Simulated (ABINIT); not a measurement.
## Run report: Bi, positron calculation (part 2 of 2)

Bi (P1, 4 atoms in the cell); Kohn-Sham DFT of a periodic cell, PBE, JTH PAW PBE v2.0, no spin polarisation (ABINIT 10.8.3); cutoff 598.65 eV, 6×4×2 k-mesh, cold smearing of 0.136 eV. The structure derives from an entry of the Crystallography Open Database. Some settings of this run were made unusual or wrong on purpose.

Geometry of the input (Å; fractional positions):
```
1.1510  0.0000  -3.0929
3.3363  -3.0554  0.0000
-5.5216  -6.1108  -3.0929
Bi 0.4603  0.2419  0.3764
Bi 0.9797  0.2473  0.8735
Bi 0.0057  0.7643  0.1281
Bi 0.5543  0.7465  0.6221
```

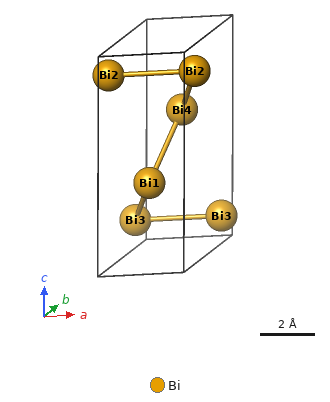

Figure 1. The input geometry (ball-and-stick view of the cell of the calculation, seen slightly off an axis; atoms are numbered from 1 in the order of the input).

What the program printed, continued
```
 cartesian forces (hartree/bohr) at end:
    1      0.00442627761079    -0.00446760253564     0.00048683756289
    2      0.00037456811346    -0.00195650563236    -0.00172322402515
    3     -0.00161949717481     0.00676709423208    -0.00077312489435
    4     -0.00318134854944    -0.00034298606408     0.00200951135662
 frms,max,avg= 3.0278835E-03 6.7670942E-03  -2.219E-06  2.074E-06 -3.815E-07 h/b

 cartesian forces (eV/Angstrom) at end:
    1      0.22760834612522    -0.22973335920102     0.02503419402599
    2      0.01926106681804    -0.10060756471329    -0.08861174215834
    3     -0.08327789305721     0.34797797645677    -0.03975568051208
    4     -0.16359151988605    -0.01763705254247     0.10333322864444
 frms,max,avg= 1.5570003E-01 3.4797798E-01  -1.141E-04  1.067E-04 -1.962E-05 e/A
 length scales=  1.889726125908  1.889726125908  1.889726125908 bohr
              =  1.000000000000  1.000000000000  1.000000000000 angstroms
 Fermi (or HOMO) energy (hartree) =   0.28002   Average Vxc (hartree)=  -0.34532
 Eigenvalues (hartree) for nkpt=  28  k points:
 kpt#   1, nband= 36, wtk=  0.02083, kpt=  0.0000  0.0000  0.0000 (reduced coord)
  -0.56685   -0.56530   -0.56438   -0.56367   -0.56273   -0.56204   -0.56107   -0.55950
  -0.55846   -0.55826   -0.55767   -0.55744   -0.55691   -0.55584   -0.55567   -0.55520
  -0.55467   -0.55440   -0.55404   -0.54992   -0.21857   -0.15631   -0.15231   -0.04990
   0.16280    0.16761    0.23900    0.24687    0.25549    0.25719    0.37940    0.40445
   0.41199    0.42695    0.43113    0.44760
      occupation numbers for kpt#   1
   2.00000    2.00000    2.00000    2.00000    2.00000    2.00000    2.00000    2.00000
   2.00000    2.00000    2.00000    2.00000    2.00000    2.00000    2.00000    2.00000
   2.00000    2.00000    2.00000    2.00000    2.00000    2.00000    2.00000    2.00000
   2.00000    2.00000    2.00000    2.00000    2.00000    2.00000    0.00000    0.00000
   0.00000    0.00000    0.00000    0.00000
 prteigrs : prtvol=0 or 1, do not print more k-points.

--- !EnergyTerms
iteration_state     : {dtset: 1, }
comment             : Components of total free energy in Hartree
kinetic             :  1.88244452080841E+01
hartree             :  7.30593363129232E+01
xc                  : -1.02111371343388E+01
Ewald energy        : -2.15419605752184E+02
psp_core            :  7.88606981173057E+00
local_psp           : -2.42339183556246E+02
PAW spherical_terms :  7.95927736094256E+01
internal            : -2.88607301500605E+02
'-kT*entropy'       : -1.23159435652750E-04
total_energy        : -2.88607424660041E+02
total_energy_eV     : -7.85340810588222E+03
...

--- !EnergyTermsDC
iteration_state     : {dtset: 1, }
comment             : '"Double-counting" decomposition of free energy'
band_energy         : -2.09489004437429E+01
Ewald energy        : -2.15419605752184E+02
psp_core            :  7.88606981173057E+00
xc_dc               : -7.17716418572351E+01
PAW spherical_terms :  1.16467776981756E+01
internal            : -2.88607300543256E+02
'-kT*entropy'       : -1.23159435652750E-04
total_energy_dc     : -2.88607423702692E+02
total_energy_dc_eV  : -7.85340807983143E+03
...

--- !EnergyTermsWithPAWCore
iteration_state     : {dtset: 1, }
comment             : 'Components of total free energy, including PAW core contributions'
Total energy        : -8.61236391258449E+04
Total energy DC     : -8.61236391248875E+04
Total energy (eV)   : -2.34354360916285E+06
Total energy DC (eV): -2.34354360913680E+06
...

 Cartesian components of stress tensor (hartree/bohr^3)
  sigma(1 1)= -1.80449893E-04  sigma(3 2)=  1.33194842E-06
  sigma(2 2)= -1.27518386E-04  sigma(3 1)=  3.70819619E-06
  sigma(3 3)= -9.89858072E-05  sigma(2 1)= -2.65593576E-05

-Cartesian components of stress tensor (GPa)         [Pressure=  3.9910E+00 GPa]
- sigma(1 1)= -5.30901916E+00  sigma(3 2)=  3.91872753E-02
- sigma(2 2)= -3.75172043E+00  sigma(3 1)=  1.09098899E-01
- sigma(3 3)= -2.91226299E+00  sigma(2 1)= -7.81403277E-01

================================================================================
== DATASET  2 ==================================================================

--- !DatasetInfo
iteration_state: {dtset: 2, }
dimensions: {natom: 4, nkpt: 1, mband: 8, nsppol: 1, nspinor: 1, nspden: 1, mpw: 2096, }
cutoff_energies: {ecut:  22.0, pawecutdg:  44.0, }
electrons: {nelect:   1.00000000E+00, charge:   0.00000000E+00, occopt:   1.00000000E+00, tsmear:   1.00000000E-02, }
meta: {optdriver: 0, ionmov: 0, optcell: 0, iscf: 17, paral_kgb: 0, }
...

 mkfilename : getden/=0, take file _DEN from output of DATASET   1.

 Exchange-correlation functional for the present dataset will be:
  GGA: Perdew-Burke-Ernzerhof functional - ixc=11
  J.P.Perdew, K.Burke, M.Ernzerhof, PRL 77, 3865 (1996)

 Real(R)+Recip(G) space primitive vectors, cartesian coordinates (Bohr,Bohr^-1):
 R(1)=  2.1750370  0.0000000 -5.8447528  G(1)=  0.0396532  0.0432985 -0.1563373
 R(2)=  6.3046555 -5.7738692  0.0000000  G(2)=  0.0793065 -0.0865970  0.0295127
 R(3)=-10.4342740-11.5477384 -5.8447528  G(3)= -0.0396532 -0.0432985 -0.0147564
 Unit cell volume ucvol=  8.5104876E+02 bohr^3
 Angles (23,13,12)=  8.96409568E+01  8.36504302E+01  7.50956814E+01 degrees

 Coarse grid specifications (used for wave-functions):

 getcut: wavevector=  0.0000  0.0000  0.0000  ngfft=  30  40  72
         ecut(hartree)=     22.000   => boxcut(ratio)=   2.05255

 Fine grid specifications (used for densities):

 getcut: wavevector=  0.0000  0.0000  0.0000  ngfft=  40  54 100
         ecut(hartree)=     44.000   => boxcut(ratio)=   2.01447

--- Pseudopotential description ------------------------------------------------
- pspini: atom type   1  psp file is ./Bi.GGA_PBE-JTH.xml
 Pseudopotential format is: paw10
 basis_size (lnmax)=  6 (lmn_size= 18), orbitals=   0   0   1   1   2   2
 Spheres core radius: rc_sph= 2.41230754
 Shapefunction is BESSEL type: shapef(r,l)=aa(1,l)*jl(q(1,l)*r)+aa(2,l)*jl(q(2,l)*r)
 Radius for shape functions =  2.20555141
 Compensation charge density is not taken into account in XC energy/potential

--------------------------------------------------------------------------------

================================================================================

--- !BeginCycle
iteration_state: {dtset: 2, }
solver: {iscf: 17, nstep: 50, nline: 10, wfoptalg: 10, }
tolerances: {toldfe: 1.00E-07, }
...

     iter   Etot(hartree)      deltaE(h)  residm     nres2
 ETOT  1  -288.99776348021    -2.890E+02 1.344E+01 2.766E-01
 ETOT  2  -289.10051792163    -1.028E-01 1.376E-01 6.936E-02
 ETOT  3  -289.10054980954    -3.189E-05 1.383E-03 3.181E-02
 ETOT  4  -289.10054982207    -1.252E-08 2.246E-04 1.830E-03
 ETOT  5  -289.10054981699     5.084E-09 1.273E-04 8.830E-04

 At SCF step    5, etot is converged :
  for the second time, diff in etot=  5.084E-09 < toldfe=  1.000E-07

--- !ResultsGS
iteration_state: {dtset: 2, }
comment   : Summary of ground state results
lattice_vectors:
- [  2.1750370,   0.0000000,  -5.8447528, ]
- [  6.3046555,  -5.7738692,   0.0000000, ]
- [-10.4342740, -11.5477384,  -5.8447528, ]
lattice_lengths: [   6.23634,    8.54905,   16.62485, ]
lattice_angles: [ 89.641,  83.650,  75.096, ] # degrees, (23, 13, 12)
lattice_volume:   8.5104876E+02
convergence: {deltae:  5.084E-09, res2:  8.830E-04, residm:  1.273E-04, diffor:  0.000E+00, }
etotal    :  -2.89100550E+02
entropy   :   0.00000000E+00
fermie    :  -4.93126114E-01
cartesian_stress_tensor: null
pressure_GPa: null
xred      :
- [  4.6029E-01,   2.4194E-01,   3.7637E-01, Bi]
- [  9.7966E-01,   2.4733E-01,   8.7349E-01, Bi]
- [  5.7158E-03,   7.6426E-01,   1.2805E-01, Bi]
- [  5.5434E-01,   7.4647E-01,   6.2210E-01, Bi]
cartesian_forces: null
force_length_stats: {min: null, max: null, mean: null, }
...

 Integrated electronic density in atomic spheres:
 ------------------------------------------------
 Atom  Sphere_radius  Integrated_density
    1        2.41231          0.01412907
    2        2.41231          0.01694863
    3        2.41231          0.01652342
    4        2.41231          0.01470895

--------------------------------------------------------------------------------
 Results for electron-positron annihilation:

2 computations of positron lifetime have been performed (with different enhancement factors).

########## Lifetime computation 1

 # Zero-positron density limit of Arponen and Pajanne provided by Boronski & Nieminen
   Ref.: Boronski and R.M. Nieminen, Phys. Rev. B 34, 3820 (1986)
 # Enhancement factor of Boronski & Nieminen
   Ref.: Boronski and R.M. Nieminen, Phys. Rev. B 34, 3820 (1986)

 Positron lifetime                         (ps)   =  2.22095244E+02
 Positron lifetime with IPM for core elec. (ps)   =  2.23468316E+02
 Annihilation rate                         (ns-1) =  4.50257278E+00
 Annihilation rate with IPM for core elec. (ns-1) =  4.47490731E+00

 Annihilation rate core/valence decomposition:
   Core    contribution to ann.rate          (ns-1) =  3.29000626E-01
   Valence contribution to ann.rate          (ns-1) =  4.17357215E+00
   Core    contribution to ann.rate with IPM (ns-1) =  2.92294938E-01
   Valence contribution to ann.rate with IPM (ns-1) =  4.18261237E+00

 Annihilation rate PAW decomposition:
   Plane-wave contribution to ann.rate          (ns-1) =  4.21687502E+00
   Plane-wave valence contribution to ann.rate  (ns-1) =  4.13210778E+00
   On-site core contribution to ann.rate        (ns-1) =  2.44233380E-01
   On-site valence contribution to ann.rate     (ns-1) =  4.14643726E-02
   Plane-wave contribution to ann.rate with IPM (ns-1) =  4.17815347E+00
   Plane-wave core contrb. to ann.rate with IPM (ns-1) =  2.91356909E-02

########## Lifetime computation 2

 # Zero-positron density limit of Arponen and Pajanne provided by Boronski & Nieminen
   Ref.: Boronski and R.M. Nieminen, Phys. Rev. B 34, 3820 (1986)
 # Enhancement factor of Boronski & Nieminen IN THE RPA LIMIT
   Ref.: Boronski and R.M. Nieminen, Phys. Rev. B 34, 3820 (1986)

 Positron lifetime                         (ps)   =  2.06440770E+02
 Positron lifetime with IPM for core elec. (ps)   =  2.07641244E+02
 Annihilation rate                         (ns-1) =  4.84400441E+00
 Annihilation rate with IPM for core elec. (ns-1) =  4.81599889E+00

 Annihilation rate core/valence decomposition:
   Core    contribution to ann.rate          (ns-1) =  3.29066671E-01
   Valence contribution to ann.rate          (ns-1) =  4.51493774E+00
   Core    contribution to ann.rate with IPM (ns-1) =  2.92294938E-01
   Valence contribution to ann.rate with IPM (ns-1) =  4.52370396E+00

 Annihilation rate PAW decomposition:
   Plane-wave contribution to ann.rate          (ns-1) =  4.55852789E+00
   Plane-wave valence contribution to ann.rate  (ns-1) =  4.47350310E+00
   On-site core contribution to ann.rate        (ns-1) =  2.44041878E-01
   On-site valence contribution to ann.rate     (ns-1) =  4.14346433E-02
   Plane-wave contribution to ann.rate with IPM (ns-1) =  4.52086210E+00
   Plane-wave core contrb. to ann.rate with IPM (ns-1) =  2.91356909E-02

      (*) IPM=Independent particle Model

================================================================================

 ----iterations are completed or convergence reached----

 Mean square residual over all n,k,spin=   22.389E-06; max=  12.735E-05
 reduced coordinates (array xred) for    4 atoms
       0.460287680000      0.241938940000      0.376365760000
       0.979660850000      0.247327030000      0.873485590000
       0.005715840000      0.764263770000      0.128051900000
       0.554335630000      0.746470260000      0.622096750000
 rms dE/dt=  0.0000E+00; max dE/dt=  0.0000E+00; dE/dt below (all hartree)
    1       0.000000000000      0.000000000000      0.000000000000
    2       0.000000000000      0.000000000000      0.000000000000
    3       0.000000000000      0.000000000000      0.000000000000
    4       0.000000000000      0.000000000000      0.000000000000

 cartesian coordinates (angstrom) at end:
    1     -0.74117569243120    -3.03911612348400    -2.58769379111040
    2     -2.87029829525080    -6.09337875083400    -5.73161515574040
    3      1.84932793809680    -3.11763107337800    -0.41373158072340
    4     -0.30649395041480    -6.08227405230400    -3.63859947242580
 length scales=  1.889726125908  1.889726125908  1.889726125908 bohr
              =  1.000000000000  1.000000000000  1.000000000000 angstroms
 Fermi (or HOMO) energy (hartree) =  -0.49313   Average Vxc (hartree)=  -0.31743
 Eigenvalues (hartree) for nkpt=   1  k points:
 kpt#   1, nband=  8, wtk=  1.00000, kpt=  0.0000  0.0000  0.0000 (reduced coord)
  -0.49313   -0.42548   -0.42234   -0.31638   -0.19095   -0.16897   -0.12375   -0.12017

--- !EnergyTerms
iteration_state     : {dtset: 2, }
comment             : Components of total free energy in Hartree
kinetic             :  1.24493925916941E-01
local_psp           : -9.12680409922149E-01
PAW spherical_terms : -3.21139693708083E-02
positronic          : -8.20300453376015E-01
electronic          : -2.88607423702692E+02
electron_positron_interaction:  3.27958907114046E-01
total_energy        : -2.89099765248954E+02
total_energy_eV     : -7.86680537581171E+03
...

--- !EnergyTermsDC
iteration_state     : {dtset: 2, }
comment             : '"Double-counting" decomposition of free energy'
band_energy         : -4.93126114293196E-01
PAW spherical_terms :  0.00000000000000E+00
electron_positron_dc: -3.27958907115318E-01
positronic          : -8.21085021408501E-01
electronic          : -2.88607423702692E+02
electron_positron_interaction:  3.27958907114046E-01
total_energy_dc     : -2.89100549816986E+02
total_energy_dc_eV  : -7.86682672499548E+03
...

== END DATASET(S) ==============================================================
================================================================================

 -outvars: echo values of variables after computation  --------
            acell      1.8897261259E+00  1.8897261259E+00  1.8897261259E+00 Bohr
           etotal1    -2.8860742370E+02
           etotal2    -2.8910054982E+02
            fcart1     4.4262776108E-03 -4.4676025356E-03  4.8683756289E-04
                       3.7456811346E-04 -1.9565056324E-03 -1.7232240252E-03
                      -1.6194971748E-03  6.7670942321E-03 -7.7312489435E-04
                      -3.1813485494E-03 -3.4298606408E-04  2.0095113566E-03
            fcart2     9.9999999999E+99  9.9999999999E+99  9.9999999999E+99
                       9.9999999999E+99  9.9999999999E+99  9.9999999999E+99
                       9.9999999999E+99  9.9999999999E+99  9.9999999999E+99
                       9.9999999999E+99  9.9999999999E+99  9.9999999999E+99
            rprim      1.1509800000E+00  0.0000000000E+00 -3.0929100000E+00
                       3.3362800000E+00 -3.0554000000E+00  0.0000000000E+00
                      -5.5215800000E+00 -6.1108000000E+00 -3.0929100000E+00
           strten1    -1.8044989339E-04 -1.2751838559E-04 -9.8985807228E-05
                       1.3319484155E-06  3.7081961925E-06 -2.6559357561E-05
           strten2     9.9999999999E+99  9.9999999999E+99  9.9999999999E+99
                       9.9999999999E+99  9.9999999999E+99  9.9999999999E+99
           xangst     -7.4117569243E-01 -3.0391161235E+00 -2.5876937911E+00
                      -2.8702982953E+00 -6.0933787508E+00 -5.7316151557E+00
                       1.8493279381E+00 -3.1176310734E+00 -4.1373158072E-01
                      -3.0649395041E-01 -6.0822740523E+00 -3.6385994724E+00
             xred      4.6028768000E-01  2.4193894000E-01  3.7636576000E-01
                       9.7966085000E-01  2.4732703000E-01  8.7348559000E-01
                       5.7158400000E-03  7.6426377000E-01  1.2805190000E-01
                       5.5433563000E-01  7.4647026000E-01  6.2209675000E-01
 Calculation completed.
```

What the run reported

```csv
quantity,value
outcome,converged
space group (tolerance 0.01 Å),P1 (1)
electrons treated,60
free energy,−7853.4081 eV
positron lifetime (one of the program's estimates),206.4 ps
Fermi energy of the self-consistent step,7.620 eV
gap on the k-point mesh,none (metallic)
pressure,3.99 GPa
largest force (length of the vector),0.360 eV/Å
hardware,"1 thread of Arm Neoverse V1, 24 GiB of memory available, shared host"
wall time,6.6 min
peak memory,0.24 GiB
```

Diagnosis

Some settings of this run were drawn to be unusual or wrong (occopt2 set to 1 (from 2); nband2 set to 8 (from 1); occ2 removed). It converged; results that depend on the unusual settings are not reference values. Points of doubt noted for this run: PAW basis incomplete for positron.
